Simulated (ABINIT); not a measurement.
# MoS₂: single-point calculation

- system: MoS₂ (3 atoms in the cell)
- method: Kohn-Sham DFT of a periodic cell, PBEsol, JTH PAW PBE v2.0, no spin polarisation (ABINIT 10.8.3)

The structure derives from an entry of the Crystallography Open Database.

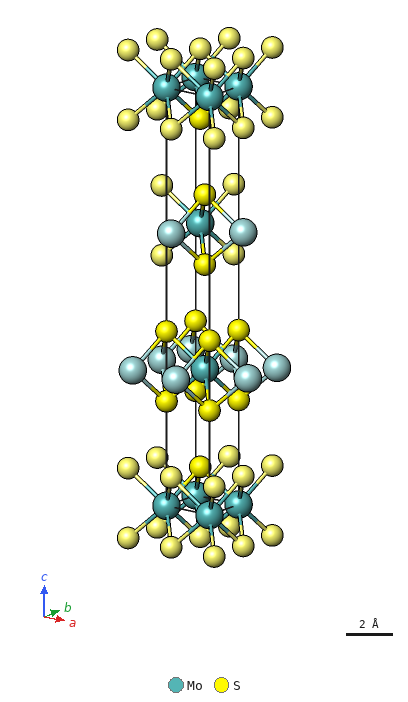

**Figure 1.** The input geometry (ball-and-stick view of the cell 3 times as large as that of the calculation, set on its symmetry axes, seen slightly off an axis; neighbours outside the cell are drawn fainter). An atom can appear more than once, as a periodic image. Near neighbours in the periodic cell (some may lie outside the picture): Mo has 6 S at 2.39 Å; S has 3 Mo at 2.39 Å.

Input file:
```
# Pseudopotentials
pp_dirpath "./"
pseudos "Mo.GGA_PBE-JTH.xml, S.GGA_PBE-JTH.xml"

# Structure
acell 12.122417568 12.122417568 12.122417568
rprim
     0.2463013058     0.1422021252     0.9587044499
    -0.2463013058     0.1422021252     0.9587044499
     0.0000000000    -0.2844042504     0.9587044499
ntypat 2
znucl 42 16
natom 3
typat 1 2 2
xred
     0.0000000000     0.0000000000     0.0000000000
     0.4170000000     0.4170000000     0.4170000000
     0.2500000000     0.2500000000     0.2500000000

# Plane-wave basis
ecut 20.0
pawecutdg 30.0
pawxcdev 0

# k points
kptopt 1
ngkpt 10 10 10
nshiftk 1
shiftk 0.0 0.0 0.0

# Exchange and correlation
ixc -116133

# Bands and occupations
nband 17
occopt 7
tsmear 0.05 eV

# SCF cycle
nstep 100
tolvrs 1.0e-9

# Output
iomode 3
prtwf 0
prtden 0
prteig 0
prtebands 0
enunit 2
```

Run on 1 thread of Arm Neoverse V1, 24 GiB of memory available, shared host.

Launch command:
```bash
abinit run.abi > log 2>&1
```

Log:
```
.Version 10.8.3 of ABINIT
 Symmetries : space group R3 m (#160); Bravais hR (rhombohedral)
================================================================================
 Values of the parameters that define the memory need of the present run
     intxc =       0    ionmov =       0      iscf =      17    lmnmax =      18
     lnmax =       6     mgfft =      50  mpssoang =       3    mqgrid =    3001
     natom =       3  nloc_mem =       2    nspden =       1   nspinor =       1
    nsppol =       1      nsym =       6    n1xccc =       1    ntypat =       2
    occopt =       7   xclevel =       2
       mpw =        1553          nfft =      125000          nkpt =         116
 PAW method is used; the additional fine FFT grid is defined by:
   mgfftf=        60    nfftf =    216000
================================================================================
================================================================================

--------------------------------------------------------------------------------
------------- Echo of variables that govern the present computation ------------
--------------------------------------------------------------------------------
 -outvars: echo values of preprocessed input variables --------
            acell      1.2122417568E+01  1.2122417568E+01  1.2122417568E+01 Bohr
              amu      9.59400000E+01  3.20660000E+01
             ecut      2.00000000E+01 Hartree
           enunit           2
                       outvar_i_n : Printing only first  50 k-points.
              ixc     -116133
                       outvar_i_n : Printing only first  50 k-points.
         kptrlatt       10    0    0      0   10    0      0    0   10
          kptrlen      5.97153455E+01
            natom           3
            nband          17
            ngfft          50      50      50
          ngfftdg          60      60      60
             nkpt         116
            nstep         100
             nsym           6
           ntypat           2
                       prtocc : prtvol=0, do not print more k-points.
           occopt           7
        pawecutdg      3.00000000E+01 Hartree
         pawxcdev           0
           prtden           0
        prtebands           0
           prteig           0
            prtwf           0
            rprim      2.4630130580E-01  1.4220212520E-01  9.5870444990E-01
                      -2.4630130580E-01  1.4220212520E-01  9.5870444990E-01
                       0.0000000000E+00 -2.8440425040E-01  9.5870444990E-01
          spgroup         160
           tolvrs      1.00000000E-09
           tsmear      1.83746611E-03 Hartree
            typat      1  2  2
           useylm           1
                       outvars : Printing only first  50 k-points.
           xangst      0.0000000000E+00  0.0000000000E+00  0.0000000000E+00
                      -1.1976574431E-16  1.5818620022E-17  7.6936499945E+00
                       1.4896662889E-17 -8.1124549612E-18  4.6124999967E+00
            xcart      0.0000000000E+00  0.0000000000E+00  0.0000000000E+00
                      -2.2632445602E-16  2.9892859531E-17  1.4538891398E+01
                       2.8150613050E-17 -1.5330318085E-17  8.7163617495E+00
             xred      0.0000000000E+00  0.0000000000E+00  0.0000000000E+00
                       4.1700000000E-01  4.1700000000E-01  4.1700000000E-01
                       2.5000000000E-01  2.5000000000E-01  2.5000000000E-01
            znucl       42.00000   16.00000

================================================================================

 chkinp: Checking input parameters for consistency.

================================================================================
== DATASET  1 ==================================================================

--- !DatasetInfo
iteration_state: {dtset: 1, }
dimensions: {natom: 3, nkpt: 116, mband: 17, nsppol: 1, nspinor: 1, nspden: 1, mpw: 1553, }
cutoff_energies: {ecut:  20.0, pawecutdg:  30.0, }
electrons: {nelect:   2.60000000E+01, charge:   0.00000000E+00, occopt:   7.00000000E+00, tsmear:   1.83746611E-03, }
meta: {optdriver: 0, ionmov: 0, optcell: 0, iscf: 17, paral_kgb: 0, }
...

 Real(R)+Recip(G) space primitive vectors, cartesian coordinates (Bohr,Bohr^-1):
 R(1)=  2.9857673  1.7238335 11.6218157  G(1)=  0.1674611  0.0966837  0.0286817
 R(2)= -2.9857673  1.7238335 11.6218157  G(2)= -0.1674611  0.0966837  0.0286817
 R(3)=  0.0000000 -3.4476671 11.6218157  G(3)=  0.0000000 -0.1933675  0.0286817
 Unit cell volume ucvol=  3.5890252E+02 bohr^3
 Angles (23,13,12)=  2.85174998E+01  2.85174998E+01  2.85174998E+01 degrees

 Coarse grid specifications (used for wave-functions):

 getcut: wavevector=  0.0000  0.0000  0.0000  ngfft=  50  50  50
         ecut(hartree)=     20.000   => boxcut(ratio)=   2.04882

 Fine grid specifications (used for densities):

 getcut: wavevector=  0.0000  0.0000  0.0000  ngfft=  60  60  60
         ecut(hartree)=     30.000   => boxcut(ratio)=   2.00828

--- Pseudopotential description ------------------------------------------------
- pspini: atom type   1  psp file is ./Mo.GGA_PBE-JTH.xml
 Pseudopotential format is: paw10
 basis_size (lnmax)=  6 (lmn_size= 18), orbitals=   0   0   1   1   2   2
 Spheres core radius: rc_sph= 2.20740211
 Shapefunction is SIN type: shapef(r)=[sin(pi*r/rshp)/(pi*r/rshp)]**2
 Radius for shape functions =  1.91008465
 Compensation charge density is not taken into account in XC energy/potential

- pspini: atom type   2  psp file is ./S.GGA_PBE-JTH.xml
 Pseudopotential format is: paw10
 basis_size (lnmax)=  4 (lmn_size=  8), orbitals=   0   0   1   1
 Spheres core radius: rc_sph= 1.90380259
 Shapefunction is SIN type: shapef(r)=[sin(pi*r/rshp)/(pi*r/rshp)]**2
 Radius for shape functions =  1.40128485
 Compensation charge density is not taken into account in XC energy/potential

   8.88596673E+02                                ecore*ucvol(ha*bohr**3)
--------------------------------------------------------------------------------

================================================================================

--- !BeginCycle
iteration_state: {dtset: 1, }
solver: {iscf: 17, nstep: 100, nline: 4, wfoptalg: 10, }
tolerances: {tolvrs: 1.00E-09, }
...

     iter   Etot(hartree)      deltaE(h)  residm     nres2
 ETOT  1  -89.004076122045    -8.900E+01 2.955E+00 2.813E+01
 ETOT  2  -89.561913879477    -5.578E-01 1.390E-01 4.430E+00
 ETOT  3  -89.556490119377     5.424E-03 1.571E-02 1.329E+00
 ETOT  4  -89.555675901171     8.142E-04 2.157E-03 1.699E-01
 ETOT  5  -89.555548982899     1.269E-04 3.307E-04 1.567E-02
 ETOT  6  -89.555540978140     8.005E-06 9.140E-05 3.209E-03
 ETOT  7  -89.555542697705    -1.720E-06 1.322E-05 2.326E-04
 ETOT  8  -89.555543131554    -4.338E-07 3.530E-06 3.123E-05
 ETOT  9  -89.555543312095    -1.805E-07 5.191E-07 2.745E-06
 ETOT 10  -89.555543314292    -2.197E-09 1.766E-07 1.590E-07
 ETOT 11  -89.555543315190    -8.980E-10 2.274E-08 8.685E-09
 ETOT 12  -89.555543315225    -3.479E-11 9.066E-09 1.733E-09
 ETOT 13  -89.555543315233    -8.058E-12 1.073E-09 1.607E-10

 At SCF step   13       nres2   =  1.61E-10 < tolvrs=  1.00E-09 =>converged.

 Cartesian components of stress tensor (hartree/bohr^3)
  sigma(1 1)=  1.33851017E-05  sigma(3 2)=  0.00000000E+00
  sigma(2 2)=  1.33851023E-05  sigma(3 1)=  0.00000000E+00
  sigma(3 3)= -8.30375645E-05  sigma(2 1)=  0.00000000E+00

--- !ResultsGS
iteration_state: {dtset: 1, }
comment   : Summary of ground state results
lattice_vectors:
- [  2.9857673,   1.7238335,  11.6218157, ]
- [ -2.9857673,   1.7238335,  11.6218157, ]
- [  0.0000000,  -3.4476671,  11.6218157, ]
lattice_lengths: [  12.12242,   12.12242,   12.12242, ]
lattice_angles: [ 28.517,  28.517,  28.517, ] # degrees, (23, 13, 12)
lattice_volume:   3.5890252E+02
convergence: {deltae: -8.058E-12, res2:  1.607E-10, residm:  1.073E-09, diffor: null, }
etotal    :  -8.95555433E+01
entropy   :   0.00000000E+00
fermie    :   3.26279983E-01
cartesian_stress_tensor: # hartree/bohr^3
- [  1.33851017E-05,   0.00000000E+00,   0.00000000E+00, ]
- [  0.00000000E+00,   1.33851023E-05,   0.00000000E+00, ]
- [  0.00000000E+00,   0.00000000E+00,  -8.30375645E-05, ]
pressure_GPa:   5.5181E-01
xred      :
- [  0.0000E+00,   0.0000E+00,   0.0000E+00, Mo]
- [  4.1700E-01,   4.1700E-01,   4.1700E-01,  S]
- [  2.5000E-01,   2.5000E-01,   2.5000E-01,  S]
cartesian_forces: # hartree/bohr
- [ -2.83047705E-19,   4.80291796E-19,   1.67216876E-03, ]
- [  2.90314070E-19,   1.04579405E-18,   3.97566146E-03, ]
- [ -7.26636528E-21,  -1.52608584E-18,  -5.64783022E-03, ]
force_length_stats: {min:   1.67216876E-03, max:   5.64783022E-03, mean:   3.76522015E-03, }
...

 Integrated electronic density in atomic spheres:
 ------------------------------------------------
 Atom  Sphere_radius  Integrated_density
    1        2.20740         11.30646189
    2        1.90380          3.58621289
    3        1.90380          3.59149280

================================================================================

 ----iterations are completed or convergence reached----

 Mean square residual over all n,k,spin=   24.040E-13; max=  10.734E-10
 reduced coordinates (array xred) for    3 atoms
       0.000000000000      0.000000000000      0.000000000000
       0.417000000000      0.417000000000      0.417000000000
       0.250000000000      0.250000000000      0.250000000000
 rms dE/dt=  4.7683E-02; max dE/dt=  6.5557E-02; dE/dt below (all hartree)
    1      -0.019514480502     -0.019514480502     -0.019514480502
    2      -0.046285247974     -0.046285247974     -0.046285247974
    3       0.065557198321      0.065557198321      0.065557198321

 cartesian coordinates (angstrom) at end:
    1      0.00000000000000     0.00000000000000     0.00000000000000
    2     -0.00000000000000     0.00000000000000     7.69364999447539
    3      0.00000000000000    -0.00000000000000     4.61249999668788

 cartesian forces (hartree/bohr) at end:
    1     -0.00000000000000     0.00000000000000     0.00167216876223
    2      0.00000000000000     0.00000000000000     0.00397566145575
    3     -0.00000000000000    -0.00000000000000    -0.00564783021797
 frms,max,avg= 2.3687788E-03 5.6478302E-03   0.000E+00  0.000E+00  6.956E-06 h/b

 cartesian forces (eV/Angstrom) at end:
    1     -0.00000000000000     0.00000000000000     0.08598637498139
    2      0.00000000000000     0.00000000000000     0.20443673177904
    3     -0.00000000000000    -0.00000000000000    -0.29042310676043
 frms,max,avg= 1.2180751E-01 2.9042311E-01   0.000E+00  0.000E+00  3.577E-04 e/A
 length scales= 12.122417568000 12.122417568000 12.122417568000 bohr
              =  6.414907113684  6.414907113684  6.414907113684 angstroms
 Fermi (or HOMO) energy (hartree) =   0.32628   Average Vxc (hartree)=  -0.40258
 Eigenvalues (hartree) for nkpt= 116  k points:
 kpt#   1, nband= 17, wtk=  0.00100, kpt=  0.0000  0.0000  0.0000 (reduced coord)
  -1.95024   -1.00177   -0.99304   -0.99304   -0.24667   -0.18242    0.05026    0.18175
   0.18175    0.22393    0.22393    0.26336    0.26559    0.38406    0.38406    0.40005
   0.40005
      occupation numbers for kpt#   1
   2.00000    2.00000    2.00000    2.00000    2.00000    2.00000    2.00000    2.00000
   2.00000    2.00000    2.00000    2.00000    2.00000    0.00000    0.00000    0.00000
   0.00000
 prteigrs : prtvol=0 or 1, do not print more k-points.

 Fermi (or HOMO) energy (eV) =   8.87853   Average Vxc (eV)= -10.95476
 Eigenvalues (   eV  ) for nkpt= 116  k points:
 kpt#   1, nband= 17, wtk=  0.00100, kpt=  0.0000  0.0000  0.0000 (reduced coord)
 -53.06866  -27.25945  -27.02188  -27.02188   -6.71231   -4.96402    1.36754    4.94558
   4.94558    6.09338    6.09338    7.16634    7.22720   10.45067   10.45067   10.88585
  10.88585
 prteigrs : prtvol=0 or 1, do not print more k-points.

--- !EnergyTerms
iteration_state     : {dtset: 1, }
comment             : Components of total free energy in Hartree
kinetic             :  1.86340325513924E+01
hartree             :  2.89082704717082E+01
xc                  : -1.12113296046454E+01
Ewald energy        : -5.94751985008541E+01
psp_core            :  2.47587189073749E+00
local_psp           : -8.15195192487179E+01
PAW spherical_terms :  1.26323288691887E+01
internal            : -8.95555435711907E+01
'-kT*entropy'       : -4.82229037032100E-18
total_energy        : -8.95555435711907E+01
total_energy_eV     : -2.43693048658445E+03
...

--- !EnergyTermsDC
iteration_state     : {dtset: 1, }
comment             : '"Double-counting" decomposition of free energy'
band_energy         : -8.19842499510725E+00
Ewald energy        : -5.94751985008541E+01
psp_core            :  2.47587189073749E+00
xc_dc               : -2.74644200080822E+01
PAW spherical_terms :  3.10662829807331E+00
internal            : -8.95555433152328E+01
'-kT*entropy'       : -4.82229037032100E-18
total_energy_dc     : -8.95555433152328E+01
total_energy_dc_eV  : -2.43693047961948E+03
...

--- !EnergyTermsWithPAWCore
iteration_state     : {dtset: 1, }
comment             : 'Components of total free energy, including PAW core contributions'
Total energy        : -4.84411083636136E+03
Total energy DC     : -4.84411083610541E+03
Total energy (eV)   : -1.31814970986571E+05
Total energy DC (eV): -1.31814970979606E+05
...

 Cartesian components of stress tensor (hartree/bohr^3)
  sigma(1 1)=  1.33851017E-05  sigma(3 2)=  0.00000000E+00
  sigma(2 2)=  1.33851023E-05  sigma(3 1)=  0.00000000E+00
  sigma(3 3)= -8.30375645E-05  sigma(2 1)=  0.00000000E+00

-Cartesian components of stress tensor (GPa)         [Pressure=  5.5181E-01 GPa]
- sigma(1 1)=  3.93803289E-01  sigma(3 2)=  0.00000000E+00
- sigma(2 2)=  3.93803304E-01  sigma(3 1)=  0.00000000E+00
- sigma(3 3)= -2.44304949E+00  sigma(2 1)=  0.00000000E+00

== END DATASET(S) ==============================================================
================================================================================

 -outvars: echo values of variables after computation  --------
            acell      1.2122417568E+01  1.2122417568E+01  1.2122417568E+01 Bohr
           etotal     -8.9555543315E+01
            fcart     -2.8304770474E-19  4.8029179553E-19  1.6721687622E-03
                       2.9031407002E-19  1.0457940470E-18  3.9756614557E-03
                      -7.2663652776E-21 -1.5260858425E-18 -5.6478302180E-03
            rprim      2.4630130580E-01  1.4220212520E-01  9.5870444990E-01
                      -2.4630130580E-01  1.4220212520E-01  9.5870444990E-01
                       0.0000000000E+00 -2.8440425040E-01  9.5870444990E-01
           strten      1.3385101731E-05  1.3385102255E-05 -8.3037564455E-05
                       0.0000000000E+00  0.0000000000E+00  0.0000000000E+00
           xangst      0.0000000000E+00  0.0000000000E+00  0.0000000000E+00
                      -1.1976574431E-16  1.5818620022E-17  7.6936499945E+00
                       1.4896662889E-17 -8.1124549612E-18  4.6124999967E+00
             xred      0.0000000000E+00  0.0000000000E+00  0.0000000000E+00
                       4.1700000000E-01  4.1700000000E-01  4.1700000000E-01
                       2.5000000000E-01  2.5000000000E-01  2.5000000000E-01
 Calculation completed.
```

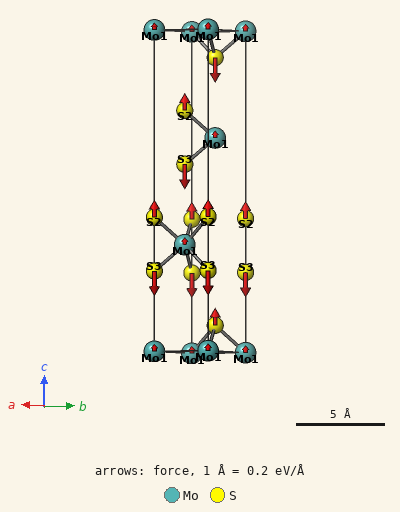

**Figure 2.** Forces on the atoms as red arrows (ball-and-stick view of the cell 3 times as large as that of the calculation, set on its symmetry axes, seen at an oblique angle; atoms are numbered from 1 in the order of the input). The largest act on S3 (0.29 eV/Å); S2 (0.20 eV/Å). The geometry is not a stationary point of this energy.

Results in brief:

- outcome: converged
- space group (tolerance 0.01 Å): R3m (160)
- electrons treated: 26
- free energy: −2436.9305 eV
- Fermi energy: 8.879 eV
- gap on the k-point mesh: 0.91 eV
- pressure: 0.55 GPa
- largest force (length of the vector): 0.290 eV/Å
- wall time: 5.2 min
- peak memory: 0.25 GiB
